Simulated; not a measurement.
Take the following structure.

```yaml
crystal:
  lattice:
    - [-5.39600, 0.00000, 0.00000]
    - [0.00000, 0.00000, 5.45050]
    - [0.00000, 5.39600, 0.00000]
  atoms:
    - { symbol: P, position: [0.25000, 0.25000, 0.25000] }
    - { symbol: Ga, position: [0.00000, 0.00000, 0.00000] }
    - { symbol: P, position: [0.75000, 0.25000, 0.75000] }
    - { symbol: P, position: [0.75000, 0.75000, 0.25000] }
    - { symbol: P, position: [0.25000, 0.75000, 0.75000] }
    - { symbol: Ga, position: [0.50000, 0.00000, 0.50000] }
    - { symbol: Ga, position: [0.50000, 0.50000, 0.00000] }
    - { symbol: Ga, position: [0.00000, 0.50000, 0.50000] }
```

Before looking at a picture, describe the arrangement of atoms.

The solid is GaP. Strictly the space group is I-4m2 (No. 119, within 0.01 Å). It is a distorted form of a face-centred cubic structure, space group F-43m (No. 216) within 0.25 Å: zinc blende (sphalerite type). The cell has 8 atoms, namely 4 Ga, 4 P. Each P has four Ga in a tetrahedral arrangement at 2.34 Å. The coordination shell of Ga holds four P in a tetrahedral arrangement at 2.34 Å. The bonds build a three-dimensional framework.

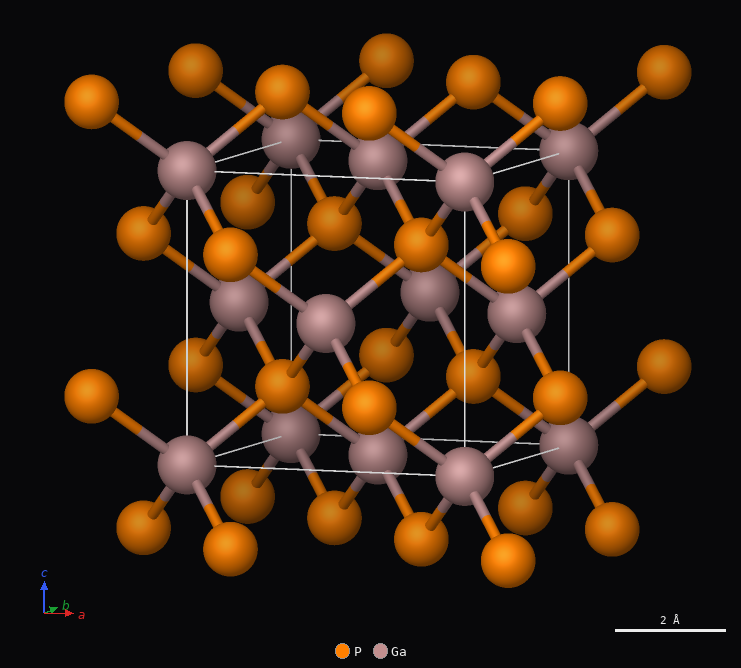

Shown here is a ball-and-stick view of the crystal, taken slightly off an axis. The lines enclose the drawn cell (a repeat of the simulation cell); boundary atoms appear with their images. The bonded neighbours beyond the faces are included. Colours: gallium pink, phosphorus orange.

The structure was taken from a structure as deposited in the Crystallography Open Database. The cell was then strained or its atoms displaced on purpose. The program was used for an electronic-structure calculation on it.

The run behind this (2 atoms in its input) took 11 s on one thread of Intel Xeon Platinum 8375C (Ice Lake), with a peak memory of 0.5 GiB. Launch command: `dft run input.yaml --threads 1 --pin off --max-ram 3072MiB --backend cpu --events-out ev --progress --plain --runs-dir out`. The host was shared, so the time is rough. The program was a development build.
